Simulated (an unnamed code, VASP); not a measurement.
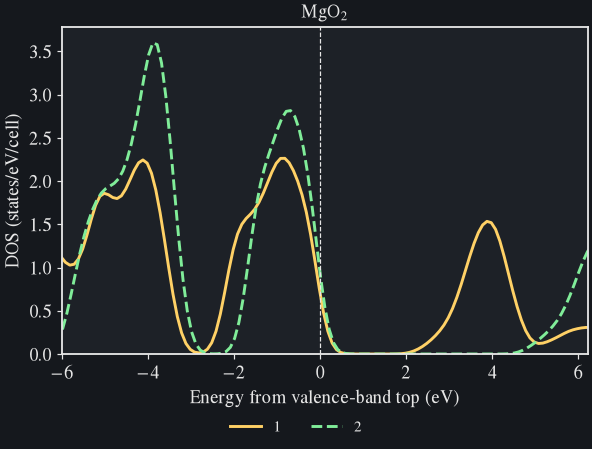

Total densities of states of MgO₂, space group R-3m, 3 atoms in the primitive cell (a = 3.210 Å, c = 10.482 Å (hexagonal axes)), by two methods on the same cell. The DOS curves are built from the levels of the k mesh with Gaussians 0.55 eV wide, which also blur the band edges; ripples of that width can come from the mesh. Each is counted from its own valence-band top.

Q: Which curve is which? The methods: TB-mBJ (VASP), PBEsol (unnamed code).

A: 1 is PBEsol (unnamed code); 2 is TB-mBJ (VASP). PBEsol (unnamed code) gives a gap of 2.23 eV and TB-mBJ (VASP) gives a gap of 4.75 eV.

Settings. PBEsol (unnamed code): unnamed-code PAW, no spin polarisation, no spin-orbit coupling, 10×10×10 k mesh, 420 eV cutoff, Fermi-Dirac smearing of 0.05 eV (unnamed code). TB-mBJ (VASP): VASP PAW PBE potentials, release 64 (Mg, O), no spin polarisation, no spin-orbit coupling, 10×10×10 k mesh, 520 eV cutoff, Gaussian smearing of 0.02 eV (VASP 6.6.1).

Gaps are the smallest over all k points computed. The two runs differ in program as well. The PAW data sets were made with another functional. The cell comes from a database of computed structures, and whether it is the stable form of this composition wasn't checked. LDA, GGA and most meta-GGA functionals understate gaps. TB-mBJ (VASP): this is a model potential built to give gaps, with no total energy. The cell is at −5 GPa in PBEsol.

How long it took:

|  | VASP | unnamed code |
| --- | --- | --- |
| wall time | not given | 4.5 s |
| run on | 1 core | 1 thread |
| processor | Intel Xeon 6975P-C (Granite Rapids) | Intel Xeon at 2.3 GHz |
| launch command | `mpirun -np 1 vasp_std > vasp.out` | `dft run input.yaml --threads 1 --pin off --max-ram 3584MiB --backend cpu --events-out ev --progress --plain --runs-dir out` |

Each time is that of a single run on a shared host, so it is rough. A time includes anything else that the run computed. The unnamed code was a development build.
